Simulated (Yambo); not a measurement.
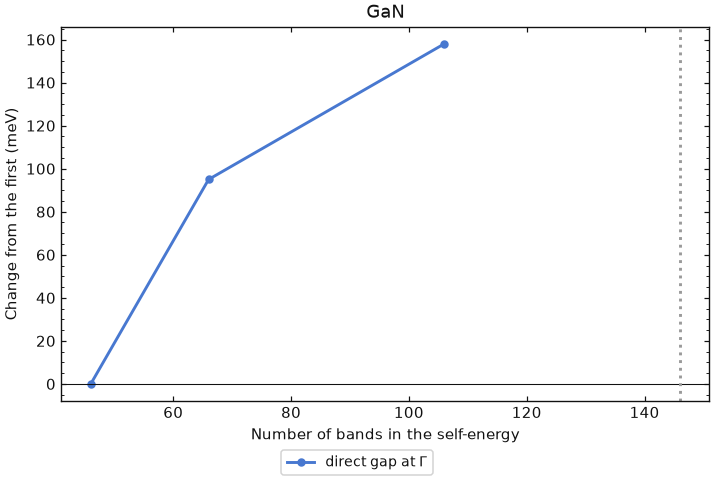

G0W0 gaps of wurtzite GaN, space group P6_3mc (No. 186), 4 atoms in the cell (a = 3.180 Å, c = 5.166 Å (hexagonal axes)) as the number of bands in the self-energy is raised, all else fixed. Method: LDA, PseudoDojo 0.4.1 SR LDA stringent, no spin polarisation, no spin-orbit coupling, 3×3×4 k mesh, 1442 eV cutoff, fixed occupations (Yambo 5.3.0).

| number of bands in the self-energy | direct gap at Γ (eV) |
| --- | --- |
| 46 | 3.018 |
| 66 | 3.113 |
| 106 | 3.176 |

> Estimate the values at 146 (dotted line), and the limit.

Lines in 1/N (N being the number of bands in the self-energy) through the last three points give 3.213 eV for the direct gap at Γ. The run gives 3.217 eV. The same form through the last three runs, this one included, points to 3.30 eV in the limit of this setting.

The k mesh is coarse (spacing up to 0.76 Å⁻¹), so the values aren't converged. The settings that aren't varied aren't converged either.

Time and hardware: 4 timed runs behind this (inputs of 4 atoms) needed 38 to 98 s of wall time each, on one thread of Arm Neoverse V1. The hosts were shared, so the times are rough. The ground-state runs before Yambo's aren't counted.
